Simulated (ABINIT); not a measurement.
Run report: TiAs, elastic calculation (part 3 of 3)

TiAs (P6₃/mmc, 4 atoms in the cell); Kohn-Sham DFT of a periodic cell, LDA, HGH LDA, no spin polarisation (ABINIT 10.8.3); cutoff 1034.03 eV, 6×6×4 k-mesh, fermi-dirac of 0.05 eV. The structure derives from a Materials Project entry. The settings are looser than a standard set-up, so the numbers are not reference values.

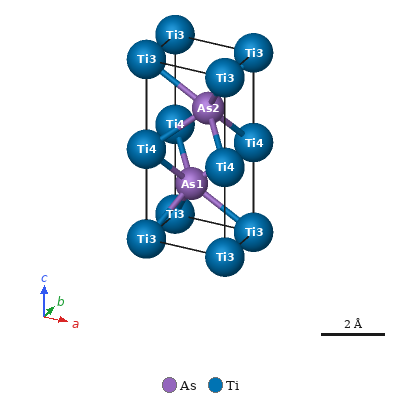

Figure 1. The structure (ball-and-stick view of the cell of the calculation, seen slightly off an axis; atoms are numbered from 1 in the order of the input). An atom can appear more than once, as a periodic image.

**The program's output, continued**
```
--------------------------------------------------------------------------------

--------------------------------------------------------------------------------

 dfpt_looppert : total number of electrons, from k and k+q
  fully or partially occupied states are    1.800000E+01 and    1.800000E+01.
 Initialisation of the first-order wave-functions :
  ireadwf=   0

--- !BeginCycle
iteration_state: {dtset: 2, }
solver: {iscf: 7, nstep: 80, nline: 4, wfoptalg: 0, }
tolerances: {tolvrs: 1.00E-09, }
...

     iter   2DEtotal(Ha)        deltaE(Ha) residm    vres2
-ETOT  1   4.7161351822835     -3.817E+01 9.578E+02 6.375E+03
 ETOT  2   3.3071213332109     -1.409E+00 2.258E+01 8.332E+02
 ETOT  3   3.1563917418685     -1.507E-01 1.316E+01 4.207E+02
 ETOT  4   2.9881402936019     -1.683E-01 7.526E+00 1.019E+00
 ETOT  5   2.9877164952696     -4.238E-04 3.512E-01 2.620E-02
 ETOT  6   2.9877048809913     -1.161E-05 2.981E-01 1.680E-04
 ETOT  7   2.9877046542767     -2.267E-07 2.639E-02 3.856E-05
 ETOT  8   2.9877046279845     -2.629E-08 2.411E-02 8.295E-07
 ETOT  9   2.9877046264946     -1.490E-09 3.595E-03 3.493E-08
 ETOT 10   2.9877046263812     -1.135E-10 1.806E-03 6.389E-09
 ETOT 11   2.9877046263691     -1.208E-11 4.733E-04 3.053E-11

 At SCF step   11       vres2   =  3.05E-11 < tolvrs=  1.00E-09 =>converged.
================================================================================

 ----iterations are completed or convergence reached----

 Mean square residual over all n,k,spin=   24.006E-07; max=  47.335E-05

 2DEtotal=    0.2987704626E+01 Ha. Also 2DEtotal=    0.812995845770E+02 eV
    (2DErelax=   -3.9893830576E+01 Ha. 2DEnonrelax=    4.2881535203E+01 Ha)
    (  non-var. 2DEtotal :    2.9877047924E+00 Ha)

--------------------------------------------------------------------------------
 Perturbation wavevector (in red.coord.)   0.000000  0.000000  0.000000
 Found    24 symmetries that leave the perturbation invariant.
 symkpt : the number of k-points, thanks to the symmetries,
 is reduced to    14 .

--------------------------------------------------------------------------------

--------------------------------------------------------------------------------

 dfpt_looppert : total number of electrons, from k and k+q
  fully or partially occupied states are    1.800000E+01 and    1.800000E+01.
 Initialisation of the first-order wave-functions :
  ireadwf=   0

--- !BeginCycle
iteration_state: {dtset: 2, }
solver: {iscf: 7, nstep: 80, nline: 4, wfoptalg: 0, }
tolerances: {tolvrs: 1.00E-09, }
...

     iter   2DEtotal(Ha)        deltaE(Ha) residm    vres2
-ETOT  1   4.8687457771267     -3.812E+01 1.513E+04 5.226E+03
 ETOT  2   4.2872867483499     -5.815E-01 4.137E+02 2.657E+03
 ETOT  3   3.2767253112085     -1.011E+00 3.728E+01 1.818E+02
 ETOT  4   3.2074797534896     -6.925E-02 1.520E+00 2.353E-01
 ETOT  5   3.2073383710018     -1.414E-04 6.229E-01 4.773E-03
 ETOT  6   3.2073350097559     -3.361E-06 1.221E-01 2.479E-05
 ETOT  7   3.2073349661969     -4.356E-08 4.594E-02 1.888E-06
 ETOT  8   3.2073349639206     -2.276E-09 1.422E-02 5.693E-09
 ETOT  9   3.2073349638177     -1.029E-10 4.676E-03 8.090E-10

 At SCF step    9       vres2   =  8.09E-10 < tolvrs=  1.00E-09 =>converged.
================================================================================

 ----iterations are completed or convergence reached----

 Mean square residual over all n,k,spin=   26.588E-06; max=  46.761E-04

 2DEtotal=    0.3207334964E+01 Ha. Also 2DEtotal=    0.872760305207E+02 eV
    (2DErelax=   -3.9776440982E+01 Ha. 2DEnonrelax=    4.2983775946E+01 Ha)
    (  non-var. 2DEtotal :    3.2073365104E+00 Ha)

--------------------------------------------------------------------------------
 Perturbation wavevector (in red.coord.)   0.000000  0.000000  0.000000
 Found     4 symmetries that leave the perturbation invariant.
 symkpt : the number of k-points, thanks to the symmetries,
 is reduced to    42 .

--------------------------------------------------------------------------------

--------------------------------------------------------------------------------

 dfpt_looppert : total number of electrons, from k and k+q
  fully or partially occupied states are    1.800000E+01 and    1.800000E+01.
 Initialisation of the first-order wave-functions :
  ireadwf=   0

--- !BeginCycle
iteration_state: {dtset: 2, }
solver: {iscf: 7, nstep: 80, nline: 4, wfoptalg: 0, }
tolerances: {tolvrs: 1.00E-09, }
...

     iter   2DEtotal(Ha)        deltaE(Ha) residm    vres2
-ETOT  1   2.7881556806786     -2.380E+01 8.629E+03 2.802E+03
 ETOT  2   1.8769262898840     -9.112E-01 2.792E+02 2.103E+01
 ETOT  3   1.8625474814070     -1.438E-02 1.876E+01 4.092E+01
 ETOT  4   1.8942183761068      3.167E-02 1.351E+01 2.778E+02
 ETOT  5   1.8542218164324     -4.000E-02 2.909E-01 1.427E-01
 ETOT  6   1.8541560093615     -6.581E-05 8.675E-01 3.737E-02
 ETOT  7   1.8541404666897     -1.554E-05 2.070E-02 3.467E-04
 ETOT  8   1.8541401291191     -3.376E-07 5.570E-02 8.909E-05
 ETOT  9   1.8541401061482     -2.297E-08 2.318E-03 1.575E-05
 ETOT 10   1.8541401030479     -3.100E-09 3.245E-03 5.123E-08
 ETOT 11   1.8541401029792     -6.878E-11 2.314E-04 8.180E-09
 ETOT 12   1.8541401029725     -6.654E-12 1.801E-04 5.138E-10

 At SCF step   12       vres2   =  5.14E-10 < tolvrs=  1.00E-09 =>converged.
================================================================================

 ----iterations are completed or convergence reached----

 Mean square residual over all n,k,spin=   10.432E-07; max=  18.015E-05

 2DEtotal=    0.1854140103E+01 Ha. Also 2DEtotal=    0.504537224961E+02 eV
    (2DErelax=   -2.4734929739E+01 Ha. 2DEnonrelax=    2.6589069842E+01 Ha)
    (  non-var. 2DEtotal :    1.8541401573E+00 Ha)

--------------------------------------------------------------------------------
 Perturbation wavevector (in red.coord.)   0.000000  0.000000  0.000000
 Found     4 symmetries that leave the perturbation invariant.
 symkpt : the number of k-points, thanks to the symmetries,
 is reduced to    42 .

--------------------------------------------------------------------------------

--------------------------------------------------------------------------------

 dfpt_looppert : total number of electrons, from k and k+q
  fully or partially occupied states are    1.800000E+01 and    1.800000E+01.
 Initialisation of the first-order wave-functions :
  ireadwf=   0

--- !BeginCycle
iteration_state: {dtset: 2, }
solver: {iscf: 7, nstep: 80, nline: 4, wfoptalg: 0, }
tolerances: {tolvrs: 1.00E-09, }
...

     iter   2DEtotal(Ha)        deltaE(Ha) residm    vres2
-ETOT  1   2.7870677399568     -2.380E+01 4.630E+03 2.802E+03
 ETOT  2   1.8764694472245     -9.106E-01 4.177E+02 1.870E+01
 ETOT  3   1.8569722338952     -1.950E-02 2.296E+01 1.439E+00
 ETOT  4   1.8542336312670     -2.739E-03 1.512E+01 7.625E-02
 ETOT  5   1.8541469902064     -8.664E-05 3.263E-01 1.422E-02
 ETOT  6   1.8541399121333     -7.078E-06 1.546E+00 9.608E-04
 ETOT  7   1.8541392615980     -6.505E-07 2.712E-02 5.293E-06
 ETOT  8   1.8541392451473     -1.645E-08 1.239E-01 6.978E-07
 ETOT  9   1.8541392437228     -1.424E-09 1.939E-03 6.442E-08
 ETOT 10   1.8541392435854     -1.374E-10 9.235E-03 1.631E-09
 ETOT 11   1.8541392435739     -1.151E-11 1.296E-04 1.839E-10

 At SCF step   11       vres2   =  1.84E-10 < tolvrs=  1.00E-09 =>converged.
================================================================================

 ----iterations are completed or convergence reached----

 Mean square residual over all n,k,spin=   17.944E-07; max=  12.965E-05

 2DEtotal=    0.1854139244E+01 Ha. Also 2DEtotal=    0.504536991107E+02 eV
    (2DErelax=   -2.4734937832E+01 Ha. 2DEnonrelax=    2.6589077076E+01 Ha)
    (  non-var. 2DEtotal :    1.8541392694E+00 Ha)

--------------------------------------------------------------------------------
 Perturbation wavevector (in red.coord.)   0.000000  0.000000  0.000000
 Found     4 symmetries that leave the perturbation invariant.
 symkpt : the number of k-points, thanks to the symmetries,
 is reduced to    40 .

--------------------------------------------------------------------------------

--------------------------------------------------------------------------------

 dfpt_looppert : total number of electrons, from k and k+q
  fully or partially occupied states are    1.800000E+01 and    1.800000E+01.
 Initialisation of the first-order wave-functions :
  ireadwf=   0

--- !BeginCycle
iteration_state: {dtset: 2, }
solver: {iscf: 7, nstep: 80, nline: 4, wfoptalg: 0, }
tolerances: {tolvrs: 1.00E-09, }
...

     iter   2DEtotal(Ha)        deltaE(Ha) residm    vres2
-ETOT  1   1.9797950494699     -2.139E+01 5.805E+02 3.197E+03
 ETOT  2   1.1315059687348     -8.483E-01 1.394E+02 1.524E+01
 ETOT  3   1.1254459248643     -6.060E-03 5.530E+00 3.382E-01
 ETOT  4   1.1252246069561     -2.213E-04 7.705E+00 1.768E-02
 ETOT  5   1.1252122149971     -1.239E-05 4.883E-01 1.017E-02
 ETOT  6   1.1252078899031     -4.325E-06 3.968E-01 4.329E-04
 ETOT  7   1.1252076612567     -2.286E-07 6.127E-02 2.279E-06
 ETOT  8   1.1252076579062     -3.350E-09 1.807E-02 1.272E-07
 ETOT  9   1.1252076576494     -2.568E-10 6.026E-03 2.615E-08
 ETOT 10   1.1252076576193     -3.007E-11 8.256E-04 2.419E-10

 At SCF step   10       vres2   =  2.42E-10 < tolvrs=  1.00E-09 =>converged.
================================================================================

 ----iterations are completed or convergence reached----

 Mean square residual over all n,k,spin=   55.227E-07; max=  82.556E-05

 2DEtotal=    0.1125207658E+01 Ha. Also 2DEtotal=    0.306184601784E+02 eV
    (2DErelax=   -2.2247830135E+01 Ha. 2DEnonrelax=    2.3373037792E+01 Ha)
    (  non-var. 2DEtotal :    1.1252075253E+00 Ha)

================================================================================

 ---- first-order wavefunction calculations are completed ----

 ==> Compute Derivative Database <==

  Dynamical matrix, in cartesian coordinates,
   if specified in the inputs, asr has been imposed
     j1       j2             matrix element
  dir pert dir pert     real part    imaginary part

   1    1   1    1         0.0933571044        -0.0000000000
   1    1   1    2        -0.0089126127         0.0000000000
   1    1   1    3        -0.0422222458        -0.0000000000
   1    1   1    4        -0.0422222458         0.0000000000

   2    1   2    1         0.0933571052         0.0000000000
   2    1   2    2        -0.0089126129        -0.0000000000
   2    1   2    3        -0.0422222462        -0.0000000000
   2    1   2    4        -0.0422222462        -0.0000000000

   3    1   3    1         0.1071084604        -0.0000000000
   3    1   3    2        -0.0331789152         0.0000000000
   3    1   3    3        -0.0369647726        -0.0000000000
   3    1   3    4        -0.0369647726         0.0000000000

   1    2   1    1        -0.0089126127        -0.0000000000
   1    2   1    2         0.0933571044         0.0000000000
   1    2   1    3        -0.0422222458        -0.0000000000
   1    2   1    4        -0.0422222458         0.0000000000

   2    2   2    1        -0.0089126129         0.0000000000
   2    2   2    2         0.0933571052        -0.0000000000
   2    2   2    3        -0.0422222462         0.0000000000
   2    2   2    4        -0.0422222462         0.0000000000

   3    2   3    1        -0.0331789152        -0.0000000000
   3    2   3    2         0.1071084604         0.0000000000
   3    2   3    3        -0.0369647726        -0.0000000000
   3    2   3    4        -0.0369647726         0.0000000000

   1    3   1    1        -0.0422224700         0.0000000000
   1    3   1    2        -0.0422224700         0.0000000000
   1    3   1    3         0.0941517477        -0.0000000000
   1    3   1    4        -0.0097068076         0.0000000000

   2    3   2    1        -0.0422224704         0.0000000000
   2    3   2    2        -0.0422224704        -0.0000000000
   2    3   2    3         0.0941517481        -0.0000000000
   2    3   2    4        -0.0097068074         0.0000000000

   3    3   3    1        -0.0369647744         0.0000000000
   3    3   3    2        -0.0369647744         0.0000000000
   3    3   3    3         0.0991961292        -0.0000000000
   3    3   3    4        -0.0252665805         0.0000000000

   1    4   1    1        -0.0422224700        -0.0000000000
   1    4   1    2        -0.0422224700        -0.0000000000
   1    4   1    3        -0.0097068076         0.0000000000
   1    4   1    4         0.0941517477         0.0000000000

   2    4   2    1        -0.0422224704         0.0000000000
   2    4   2    2        -0.0422224704        -0.0000000000
   2    4   2    3        -0.0097068074         0.0000000000
   2    4   2    4         0.0941517481         0.0000000000

   3    4   3    1        -0.0369647744        -0.0000000000
   3    4   3    2        -0.0369647744        -0.0000000000
   3    4   3    3        -0.0252665805         0.0000000000
   3    4   3    4         0.0991961292         0.0000000000

  Rigid-atom elastic tensor , in cartesian coordinates,
     j1       j2             matrix element
  dir pert dir pert     real part    imaginary part

   1    7   1    7         0.0067490530         0.0000000000
   1    7   2    7         0.0016654783         0.0000000000
   1    7   3    7         0.0038747249         0.0000000000

   2    7   1    7         0.0016654783         0.0000000000
   2    7   2    7         0.0067490229         0.0000000000
   2    7   3    7         0.0038747086         0.0000000000

   3    7   1    7         0.0038747365         0.0000000000
   3    7   2    7         0.0038746985         0.0000000000
   3    7   3    7         0.0072451561         0.0000000000

   1    8   1    8         0.0041883772         0.0000000000

   2    8   2    8         0.0041883751         0.0000000000

   3    8   3    8         0.0025417677         0.0000000000

  Internal strain coupling parameters, in cartesian coordinates,
   zero average net force deriv. has been imposed
     j1       j2             matrix element
  dir pert dir pert     real part    imaginary part

   1    1   3    8         0.1316833713         0.0000000000

   2    1   1    7         0.1316893484         0.0000000000
   2    1   2    7        -0.1316856926         0.0000000000

   1    2   3    8        -0.1316833720         0.0000000000

   2    2   1    7        -0.1316893498         0.0000000000
   2    2   2    7         0.1316856900         0.0000000000

  Phonon wavevector (reduced coordinates) :  0.00000  0.00000  0.00000
 Phonon energies in Hartree :
   0.000000E+00  0.000000E+00  0.000000E+00  8.653464E-04  8.653464E-04
   1.013505E-03  1.090847E-03  1.090847E-03  1.178285E-03  1.194160E-03
   1.259296E-03  1.259296E-03
 Phonon frequencies in cm-1    :
   0.000000E+00  0.000000E+00  0.000000E+00  1.899216E+02  1.899216E+02
   2.224386E+02  2.394133E+02  2.394133E+02  2.586037E+02  2.620878E+02
   2.763835E+02  2.763835E+02

== END DATASET(S) ==============================================================
================================================================================

 -outvars: echo values of variables after computation  --------
            acell      1.8897261259E+00  1.8897261259E+00  1.8897261259E+00 Bohr
           etotal1    -2.0016456148E+01
           etotal2     1.1252076576E+00
            fcart1    -2.4900918017E-26 -7.0408240418E-26 -0.0000000000E+00
                       3.3839709100E-26  8.7365198848E-26 -0.0000000000E+00
                      -4.4693955416E-27 -8.4784792150E-27 -0.0000000000E+00
                      -4.4693955416E-27 -8.4784792150E-27 -0.0000000000E+00
            fcart2     0.0000000000E+00  0.0000000000E+00  0.0000000000E+00
                       0.0000000000E+00  0.0000000000E+00  0.0000000000E+00
                       0.0000000000E+00  0.0000000000E+00  0.0000000000E+00
                       0.0000000000E+00  0.0000000000E+00  0.0000000000E+00
            rprim      3.5706682300E+00  0.0000000000E+00  0.0000000000E+00
                      -1.7853341200E+00  3.0922894000E+00  0.0000000000E+00
                       0.0000000000E+00  0.0000000000E+00  5.9411503700E+00
           strten1    -1.4871838277E-05 -1.4871849319E-05  2.0965829508E-05
                       0.0000000000E+00  0.0000000000E+00  6.3691101613E-12
           strten2     0.0000000000E+00  0.0000000000E+00  0.0000000000E+00
                       0.0000000000E+00  0.0000000000E+00  0.0000000000E+00
           xangst     -3.3333335677E-09  2.0615262667E+00  1.4852875925E+00
                       1.7853341133E+00  1.0307631333E+00  4.4558627775E+00
                       0.0000000000E+00  0.0000000000E+00  0.0000000000E+00
                       0.0000000000E+00  0.0000000000E+00  2.9705751850E+00
             xred      3.3333333333E-01  6.6666666667E-01  2.5000000000E-01
                       6.6666666667E-01  3.3333333333E-01  7.5000000000E-01
                       0.0000000000E+00  0.0000000000E+00  0.0000000000E+00
                       0.0000000000E+00  0.0000000000E+00  5.0000000000E-01
 Calculation completed.
```

The run was set up as follows.

**Input**
```
# Datasets
ndtset 2

# Pseudopotentials
pp_dirpath "./"
pseudos "As.hgh, Ti.hgh"

# Structure
acell 3*1.0 Angstrom
rprim
     3.5706682300     0.0000000000     0.0000000000
    -1.7853341200     3.0922894000     0.0000000000
     0.0000000000     0.0000000000     5.9411503700
ntypat 2
znucl 33 22
natom 4
typat 1 1 2 2
chkprim 0
chksymtnons 0
tolsym 1.0e-6
xred
            1/3            2/3            1/4
            2/3            1/3            3/4
            0.0            0.0            0.0
            0.0            0.0            1/2

# Plane-wave basis
ecut 38.0
ecutsm 0.5

# k points
ngkpt 6 6 4
nshiftk 1
shiftk 0.0 0.0 0.5

# Exchange and correlation
ixc 7

# Bands and occupations
nband 17
occopt 3
tsmear 0.00183747

# SCF cycle
nstep 80

# Output
prteig 0
prtebands 0
prtwf 0
prtden 0
prtpot 0

# Dataset 1: ground state
kptopt1 1
tolvrs1 1.0e-15
prtwf1 1
tolwfr1 1.0e-14
nbdbuf1 4
nline1 6

# Dataset 2: response at q = 0 to atomic displacements, strain
rfphon2 1
rfstrs2 3
rfatpol2 1 4
rfdir2 1 1 1
getwfk2 1
kptopt2 2
nqpt2 1
qpt2 0.0 0.0 0.0
tolvrs2 1.0e-9
```

**File mrgddb.in**
```
merged_DDB
TiAs
2
runo_DS1_DDB
runo_DS2_DDB
```

**File anaddb.abi**
```
ddb_filepath "merged_DDB"
output_file "anaddb.abo"
outdata_prefix "ana"
asr 2
chneut 0
dipdip 0
dieflag 0
enunit 0
elaflag 5
instrflag 1
eivec 0
nph1l 1
qph1l 0.0 0.0 0.0 1.0
```

Run as:
```bash
mpirun --bind-to none -np 4 abinit run.abi > log 2>&1
mrgddb < mrgddb.in > mrgddb.log 2>&1
anaddb anaddb.abi > anaddb.log 2>&1
```

**Key numbers**

```tsv
quantity	value
outcome	converged
space group (tolerance 0.01 Å)	P6₃/mmc (194)
electrons treated	18
free energy	−544.6755 eV
Fermi energy	6.824 eV
pressure	0.09 GPa
largest force (length of the vector)	under 0.001 eV/Å
hardware	4 threads of AMD EPYC (Zen 3), 16 GiB of memory available, shared host
wall time	4.5 min (CPU time 18 min)
peak memory	0.52 GiB
```

The settings depart from the standard set-up of this series, which can bear on the numbers. Points of doubt noted for this run: k mesh coarse for metal response.
